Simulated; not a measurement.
Run report: Na3Bi, single-point calculation

Na3Bi (8 atoms in the cell), computed with DFT PBEsol, scalar-relativistic, plane waves, PAW, no spin polarisation.

The structure derives from an entry of the Crystallography Open Database.

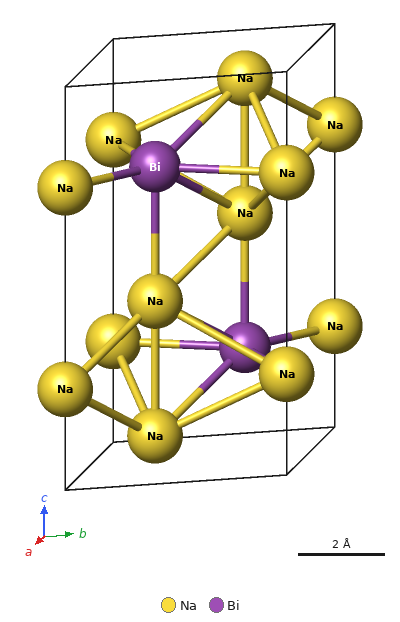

**Figure 1.** The input geometry (ball-and-stick view of the cell of the calculation, seen slightly off an axis). An atom can appear more than once, as a periodic image. Near neighbours in the periodic cell (some may lie outside the picture): Na has 3 Bi at 3.15 Å and 6 Na at 3.53 Å; Na has 4 Bi at 3.22 to 3.53 Å and 7 Na at 3.22 to 3.53 Å; Bi has 11 Na at 3.15 to 3.53 Å.

Input file:
```yaml
crystal:
  lattice:
    - [5.4480014519, 0.0, 0.0]
    - [-2.724000726, 4.7181076572, 0.0]
    - [0.0, 0.0, 9.6549998104]
  atoms:
    - { symbol: Na, position: [0.0, 0.0, 0.25] }
    - { symbol: Na, position: [0.0, 0.0, 0.75] }
    - { symbol: Na, position: [0.3333333333, 0.6666666667, 0.583] }
    - { symbol: Na, position: [0.6666666667, 0.3333333333, 0.083] }
    - { symbol: Na, position: [0.3333333333, 0.6666666667, 0.917] }
    - { symbol: Na, position: [0.6666666667, 0.3333333333, 0.417] }
    - { symbol: Bi, position: [0.3333333333, 0.6666666667, 0.25] }
    - { symbol: Bi, position: [0.6666666667, 0.3333333333, 0.75] }
basis:
  ecutwfc: 420
kpoints:
  mp_grid: { grid: [6, 6, 2] }
hamiltonian:
  xc: pbesol
scf:
  occupations: { method: gaussian, width: 0.1 }
output:
  forces: true
  stress: true
  eigenvalues: true
```

Launched with:
```bash
dft run input.yaml --threads 4 --pin off --max-ram 10240MiB --backend cpu --events-out ev --progress --plain --runs-dir out
```

Output:
```
Engine: dft, aarch64-unknown-linux-gnu
Pseudopotentials: kind: paw
Pseudopotential: Na, paw, valence charge 9, recommended cutoff 420 eV (normal), Na.paw
Pseudopotential: Bi, paw, valence charge 15, recommended cutoff 420 eV (normal), Bi.paw
Functional definition: PBEsol
  exchange = pbesol_x
  correlation = pbesol_c
Crystal: 8 atoms, lattice volume = 248.175 Å³
Basis set: ecut = 420 eV, 4827 PW (Γ), exchange–correlation on 80×80×144 points (8 copies of the dense FFT grid, shifted against one another)
Bands: 51, of which v1, the nominal top of the filled ones, is band 42 counted from 1 (41 counted from 0)
Symmetry: 24 space group operations
Space group: P63/mmc (ITA 194), of the structure as read, at distance tolerance 6.3e-5 Å
k-points: 14 of 72
Non-local potential: Na, projectors of the file, l = 0: 3, l = 1: 2, l = 2: 1
Non-local potential: Bi, projectors of the file, l = 0: 2, l = 1: 2, l = 2: 2, l = 3: 2
PAW form: soft (Blöchl's): semilocal exchange-correlation on the pseudo side does not see the compensation charge
PAW frozen core: Na, regenerated for the run's functional, and the local potential with it (the file was generated under x = pbe(κ = 0.804, μ = 0.2195149727645171), c = pbe(β = 0.06672455060314922))
PAW frozen core: Bi, regenerated for the run's functional, and the local potential with it (the file was generated under x = pbe(κ = 0.804, μ = 0.2195149727645171), c = pbe(β = 0.06672455060314922))
PAW one-centre angular grid: Na, 110 points (default); XC on 64 Gauss nodes
PAW one-centre angular grid: Bi, 590 points (default); XC on 64 Gauss nodes
Initial density: superposition of atomic densities (neutral atoms: chi_scale 0, normalization atom), corrected by the library's trained network
Initial wavefunctions: pseudopotential atomic-orbital guess
Functional: x = pbesol(κ = 0.804, μ = 0.12345679012345678), c = pbesol(β = 0.046)
SCF iter   1: F=—  HF=-33342.313961 eV  |F-HF|=—  |Δ(HF+E_count)|=         —  Δρ=2.25e-3  dr2=1.10e-2  ethr=1.77e-3  ⟨swp⟩=8.6  Hψ=3083  notcnv=0  defer=1
preconditioner: auto → LDOS  [insulator: Δε(μ)=0.933 eV  Ē_g=6.652 eV  σ=0.100 eV  W_gap=0.72  n_scr=36 (ndim 8)  ℏωp=9.4 eV  f_vac=0.067  D(μ)=0.63/eV (n_scr^D=2)  ε∞_Penn≈3.0  β→1.0]
SCF iter   2: F=—  HF=-33342.308521 eV  |F-HF|=—  |Δ(HF+E_count)|=   5.44e-3  Δρ=1.60e-3  dr2=3.46e-3  ethr=1.31e-5  ⟨swp⟩=2.0  Hψ=1415  notcnv=0  defer=1
SCF iter   3: F=—  HF=-33342.306089 eV  |F-HF|=—  |Δ(HF+E_count)|=   2.43e-3  Δρ=1.92e-4  dr2=5.40e-5  ethr=4.12e-6  ⟨swp⟩=2.0  Hψ=1268  notcnv=0
automatic band count: iteration 3 solves 50 bands in place of 51: the levels show a gap, and the empty bands left out lie too high to hold charge; the band table lists the bands solved (type scf.n_extra_bands for more)
SCF iter   4: F=—  HF=-33342.306202 eV  |F-HF|=—  |Δ(HF+E_count)|=   1.13e-4  Δρ=2.49e-5  dr2=2.09e-6  ethr=6.43e-8  ⟨swp⟩=2.0  Hψ=1268  notcnv=0
SCF iter   5: F=—  HF=-33342.306201 eV  |F-HF|=—  |Δ(HF+E_count)|=   4.00e-7  Δρ=7.60e-6  dr2=1.91e-7  ethr=2.49e-9  ⟨swp⟩=2.0  Hψ=932  notcnv=0
SCF iter   6: F=-33342.306201 eV  HF=-33342.306201 eV  |F-HF|=2.26e-10  |Δ(HF+E_count)|=   4.75e-8  Δρ=1.77e-6  dr2=6.11e-9  ethr=1.19e-10  ⟨swp⟩=8.7  Hψ=2936  notcnv=0
SCF 1 converged in 6 iterations: F = -33342.306201 eV  dr2 = 6.11e-9
  greatest PAW one-centre occupation: 0.999 electrons in one spin orbital (limit 2), on the Na atom at site 1 (counted from 0), in its partial waves of l = 0
```

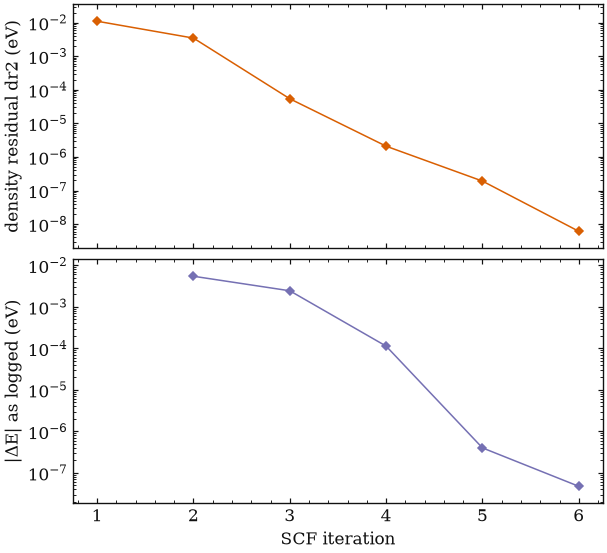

**Figure 2.** Convergence of the self-consistent field: density residual dr2 and size of the energy change against the SCF iteration. The residual falls at every step.

```
SCF converged after 6 iterations
Free energy (F): -33342.306201 eV
Harris-Foulkes:  -33342.306201 eV  (|F-HF|=2.26e-10)
Internal energy: -33342.303040 eV  (E = F + TS)
E sigma→0 (E₀):  -33342.304620 eV
Entropy (-TS):   -0.003161 eV (-0.395 meV/atom)
Fermi energy:    3.915518 eV
--- Per-component energies (eV) ---
  E_band       = -1634.466651
  E_kinetic    = 1332.167862
  E_local      = -11710.539066  (includes V_loc(G=0)·N_el)
  E_nonlocal   = 1814.690551
  E_hartree    = 4161.252588
  E_xc         = -528.442302
  E_vxc        = -583.506424  (∫ρ·V_xc dr)
  E_paw        = -22541.112724  (= ΣΔE_a)
  E_vpaw       = -809.779142  (= ΣTr[D̂ρ^β])
  E_aug_tail   = -0.001081  (compensation charges beyond the density's cutoff)
  E_ewald      = -5870.826534
  E_core_change = 0.507667  (= ΣΔE_core)
  E_smearing   = -0.003161  (= −TS)
  E_closure    = 0.000000  (closes the sum)
  Σ components = -33342.306201   (vs F -33342.306201, Δ=0.00e0)
--- Forces (eV/Å), atoms counted from 1 ---
  atom   1  Na     0.00000000    -0.00000000     0.00000000
  atom   2  Na    -0.00000000     0.00000000     0.00000000
  atom   3  Na     0.00000000    -0.00000000    -0.01944365
  atom   4  Na     0.00000000     0.00000000    -0.01944365
  atom   5  Na    -0.00000000    -0.00000000     0.01944365
  atom   6  Na    -0.00000000     0.00000000     0.01944365
  atom   7  Bi     0.00000000     0.00000000     0.00000000
  atom   8  Bi    -0.00000000    -0.00000000     0.00000000
  max |Σ_I F_I| component: 1.27e-17 eV/Å
--- Stress (GPa, compression-positive) ---
       -0.321421       0.000000       0.000000
        0.000000      -0.321421       0.000000
        0.000000       0.000000      -0.127409
  P = ⅓ Tr σ = -0.2568 GPa (-2.568 kbar)
--- Band table (eV; the first three rows and the last of 14) ---
  k-point 0: bands = ["-48.0586", "-48.0565", "-48.0563", "-48.0541", "-47.8675", "-47.8675", "-20.1610", "-20.1561", "-20.1561", "-20.1551", "-20.1509", "-20.1509", "-20.1394", "-20.1394", "-20.1337", "-20.1337", "-20.1200", "-20.1142", "-19.9884", "-19.9872", "-19.9446", "-19.9446", "-19.9445", "-19.9445", "-17.3397", "-17.3384", "-17.3290", "-17.3290", "-17.3290", "-17.3290", "-17.3242", "-17.3242", "-17.3240", "-17.3240", "-5.6905", "-5.5601", "1.5596", "3.6490", "3.6501", "3.6995", "3.6995", "3.8740", "3.8740", "5.2323", "7.4001", "7.5102", "7.5102", "7.9595", "8.0854", "8.0854"]
  k-point 1: bands = ["-48.0580", "-48.0580", "-48.0548", "-48.0548", "-47.8675", "-47.8675", "-20.1572", "-20.1572", "-20.1539", "-20.1539", "-20.1539", "-20.1539", "-20.1361", "-20.1361", "-20.1361", "-20.1361", "-20.1179", "-20.1179", "-19.9878", "-19.9878", "-19.9446", "-19.9446", "-19.9446", "-19.9446", "-17.3390", "-17.3390", "-17.3290", "-17.3290", "-17.3290", "-17.3290", "-17.3241", "-17.3241", "-17.3241", "-17.3241", "-5.6267", "-5.6267", "2.1534", "2.1534", "3.7849", "3.7849", "3.7849", "3.7849", "5.0482", "5.0482", "7.3199", "7.3199", "7.5917", "7.5917", "7.5917", "7.5917"]
  k-point 2: bands = ["-48.0585", "-48.0566", "-48.0561", "-48.0543", "-47.8675", "-47.8675", "-20.1616", "-20.1590", "-20.1567", "-20.1518", "-20.1514", "-20.1507", "-20.1392", "-20.1390", "-20.1357", "-20.1333", "-20.1188", "-20.1140", "-19.9882", "-19.9872", "-19.9446", "-19.9445", "-19.9444", "-19.9443", "-17.3392", "-17.3383", "-17.3297", "-17.3296", "-17.3291", "-17.3291", "-17.3242", "-17.3242", "-17.3241", "-17.3241", "-5.6486", "-5.5330", "1.7159", "2.6910", "2.9848", "3.5158", "3.6327", "3.8003", "4.8005", "5.9803", "7.0170", "7.1237", "7.5539", "7.9524", "8.0264", "8.0314"]
  k-point 13: bands = ["-48.0576", "-48.0576", "-48.0552", "-48.0552", "-47.8675", "-47.8675", "-20.1610", "-20.1610", "-20.1566", "-20.1566", "-20.1507", "-20.1507", "-20.1389", "-20.1389", "-20.1339", "-20.1339", "-20.1159", "-20.1159", "-19.9872", "-19.9872", "-19.9439", "-19.9439", "-19.9439", "-19.9439", "-17.3373", "-17.3373", "-17.3314", "-17.3314", "-17.3304", "-17.3304", "-17.3244", "-17.3244", "-17.3240", "-17.3240", "-5.4637", "-5.4637", "1.9983", "1.9983", "2.2725", "2.2725", "3.3645", "3.3645", "5.9505", "5.9505", "6.1520", "6.1520", "8.2870", "8.2870", "8.9181", "8.9181"]
```

Key numbers:

| quantity | value |
| --- | --- |
| outcome | converged |
| space group (tolerance 0.01 Å) | P6₃/mmc (194) |
| electrons treated | 84 |
| free energy | −33342.3062 eV |
| Fermi energy | 3.916 eV |
| gap on the k-point mesh | none (metallic) |
| pressure | −0.26 GPa |
| largest force (length of the vector) | 0.019 eV/Å |
| hardware | 4 threads of Arm Neoverse V2, 24 GiB of memory available, shared host |
| wall time | 2.5 s (CPU time 9.1 s) |
| peak memory | 0.67 GiB |

Spin–orbit coupling is left out, which matters for Bi.
